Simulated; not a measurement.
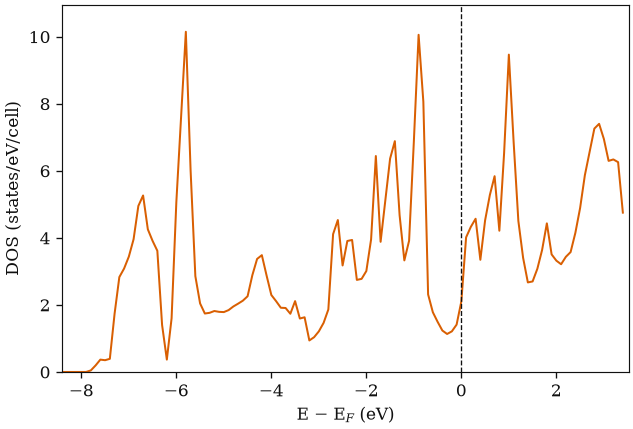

Density of states. Energies are counted from the Fermi level.

Structure: Hf$_{2}$S, space group P6_3/mmc (No. 194), 6 atoms in the cell; a = 3.374 Å, c = 11.717 Å (hexagonal axes).

Method: PBEsol, built-in PAW, no spin polarisation, no spin-orbit coupling, 8×8×2 k mesh in the self-consistent step, 420 eV cutoff, Fermi-Dirac smearing of 0.05 eV.

What is the density of states at the Fermi level?

It is a metal. The density of states is about 2.4 per eV and cell at the Fermi level (mean within 0.1 eV) and changes fast nearby: within 0.3 eV it runs from 1.1 to 4.6 per eV and cell.

The density of states comes from the program's own step for it, whose mesh and broadening can differ from those of the self-consistent step. Spin-orbit coupling is left out, which matters for Hf. The PAW data sets were made with another functional. The k mesh is thin for a metal, so its Fermi level is uncertain. The cell comes from a database of computed structures, and whether it is the stable form of this composition wasn't checked. The k mesh is thin for a density of states, so fine features aren't converged.

Timing: a run of the calculation behind this (6 atoms in its input) needed 16 s on 2 threads of Arm Neoverse N1, with a peak memory of 0.52 GiB. The command was `dft run input.yaml --threads 2 --pin off --max-ram 5632MiB --backend cpu --events-out ev --progress --plain --runs-dir out`. The host was shared with other jobs. The program was a development build.
